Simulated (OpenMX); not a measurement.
## Energy of Ta along an even scaling of the cell

System: Ta (1 atom in the cell).
Method: Kohn-Sham DFT of a periodic cell, PBE, OpenMX 2013 PBE set, no spin polarisation (OpenMX 3.8.5).

The 7 runs differ only in the geometry, by an even scaling of the cell at fixed fractional positions. The structure derives from an entry of the Crystallography Open Database.

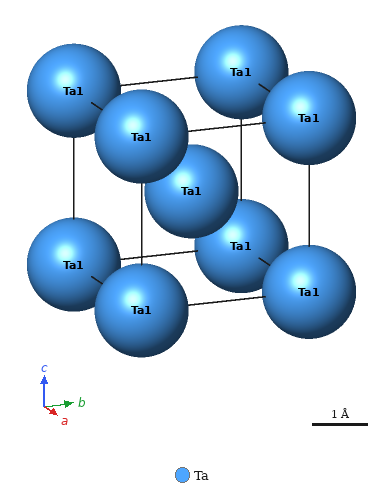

Figure 1. The structure of run 4 (spheres-only view of the cell 2 times as large as that of the calculation, set on its symmetry axes, seen slightly off an axis; atoms are numbered from 1 in the order of the input).

## Input of run 4
```
System.CurrrentDirectory             ./
System.Name                          Ta
DATA.PATH                            ./DFT_DATA13
level.of.stdout                      1
level.of.fileout                     0
Species.Number                       1
<Definition.of.Atomic.Species
  Ta  Ta7.0-s3p2d2f1         Ta_PBE13
Definition.of.Atomic.Species>

Atoms.Number                         1
Atoms.SpeciesAndCoordinates.Unit     FRAC
<Atoms.SpeciesAndCoordinates
    1  Ta    0.0000000000    0.0000000000    0.0000000000   6.500  6.500
Atoms.SpeciesAndCoordinates>

Atoms.UnitVectors.Unit               Ang
<Atoms.UnitVectors
    -1.6512800000    1.6512800000    1.6512800000
     1.6512800000   -1.6512800000    1.6512800000
     1.6512800000    1.6512800000   -1.6512800000
Atoms.UnitVectors>

scf.XcType                           GGA-PBE
scf.SpinPolarization                 off
scf.ElectronicTemperature            580.226
scf.energycutoff                     400.0
scf.maxIter                          100
scf.EigenvalueSolver                 band
scf.Kgrid                            11 11 11
scf.Mixing.Type                      rmm-diisk
scf.Init.Mixing.Weight               0.05
scf.Min.Mixing.Weight                0.001
scf.Max.Mixing.Weight                0.3
scf.Mixing.History                   25
scf.Mixing.StartPulay                8
scf.criterion                        1.0e-8
scf.stress.tensor                    on
MD.Type                              nomd
```

Command:
```bash
openmx Ta.dat -nt 1 > Ta.std
```

Run 3 has the same physical settings and fractional positions; its lattice vectors (Å) are:
```
  -1.640197    1.640197    1.640197
   1.640197   -1.640197    1.640197
   1.640197    1.640197   -1.640197
```

## Results, with one run withheld

```csv
run,volume per atom (Å³),"free energy per atom, from the lowest run given (meV)"
1,16.930,61.54
2,17.290,30.33
3,17.650,?
4,18.010,0.56
5,18.371,0.00
6,18.731,7.62
7,19.091,22.98
```

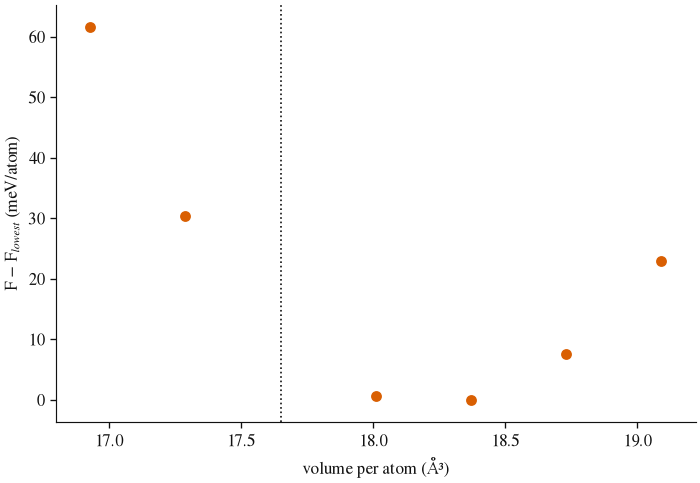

Figure 2. Free energy per atom of the runs given; the dotted line marks run 3.

What should run 3 give?

A cubic polynomial in V^(−2/3) (the Birch–Murnaghan form), fitted to the 6 runs given, misses them by at most 0.06 meV per atom. With x = V^(−2/3) − 0.14536 Å⁻², it reads F = 0.12408 + 2174.2 x + 1.1986e+06 x² − 35174 x³ (meV per atom). At run 3 it gives 10.38 meV per atom, and the run itself gives 10.31. The fit has its minimum at 18.214 Å³ per atom, where V d²F/dV² gives 196 GPa: the bulk modulus at this level, since symmetry fixes the shape and the positions.

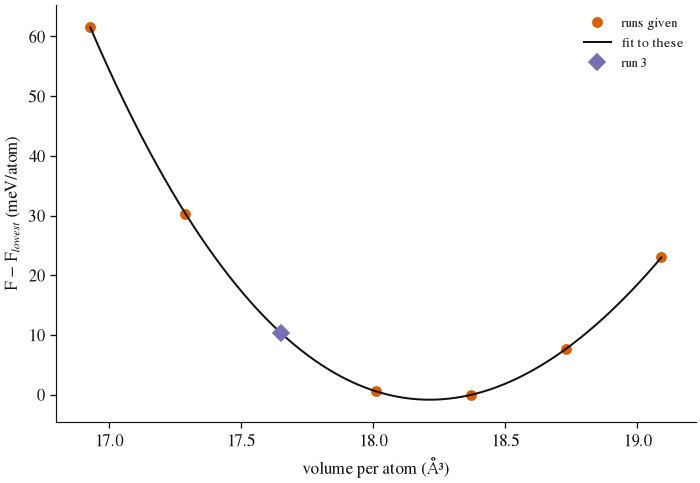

Figure 3. The fit and the withheld run.

## Some lines of the output (run 3)
```
[...]
  Cell_Volume =    119.109043446719 (Bohr^3)
        Total energy (Hartree) at MD = 1
   kloop=0
   kloop=1
   kloop=665
```

Notes: Spin–orbit coupling is left out, which matters for Ta. With a small basis of atomic orbitals these values can differ much from converged plane-wave results.

Run times: 7 timed runs behind this (PBE single point) took 49 to 70 s of wall time each (median 62 s), on one thread of Arm Neoverse V2. The hosts were shared, so the times are rough.
